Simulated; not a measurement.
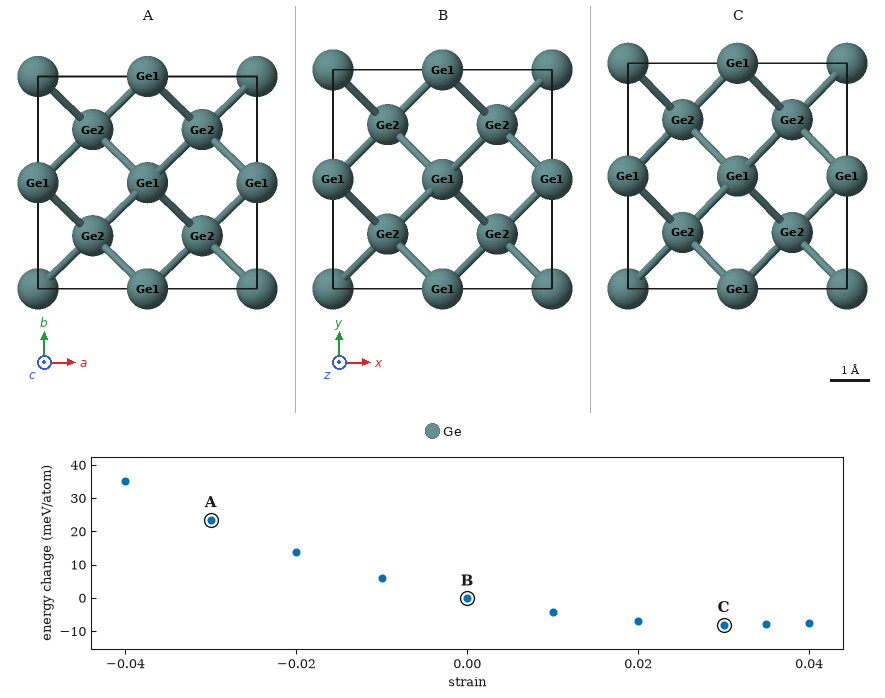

A scan of a crystal of Ge (Fd-3m): the cell is strained along y alone, with the atoms kept at their fractional coordinates. x, y and z are the Cartesian axes of the input. The lettered frames are marked on the plot. A ball-and-stick model of the conventional cell (4 times the calculation's cell), seen along the c axis. Lengths and directions refer to the drawn axes.

Method: DFT PBE, scalar-relativistic, plane waves, PAW. Set-up: plane-wave cutoff 420 eV; k-point mesh 14 × 14 × 14; occupations gaussian; smearing width 0.15 eV; no spin polarisation. Energies (free energies at the smearing named) are counted from the cell as listed in its source, which wasn't relaxed.

> Describe the profile.

The lowest computed point lies at the strain 0.03 (−8.0 meV/atom). At the ends of the scan the energy is 35.1 meV/atom (−0.04) and −7.5 meV/atom (0.04). The unrelaxed reference is under a pressure of 3.7 GPa, which tilts the curve. The distortion takes the space group from Fd-3m to I4_1/amd. At the strain −0.04 the cell of the drawing goes b 5.658 → 5.431 Å.

Run times: 10 of the runs behind this (PBE single point; inputs of 2 atoms) took 3.8 to 14 s of wall time each (median 9.9 s), on one thread of AMD EPYC 7R43 (Zen 3) or Arm Neoverse V1. The hosts were shared, so the times are rough. The program was a development build.
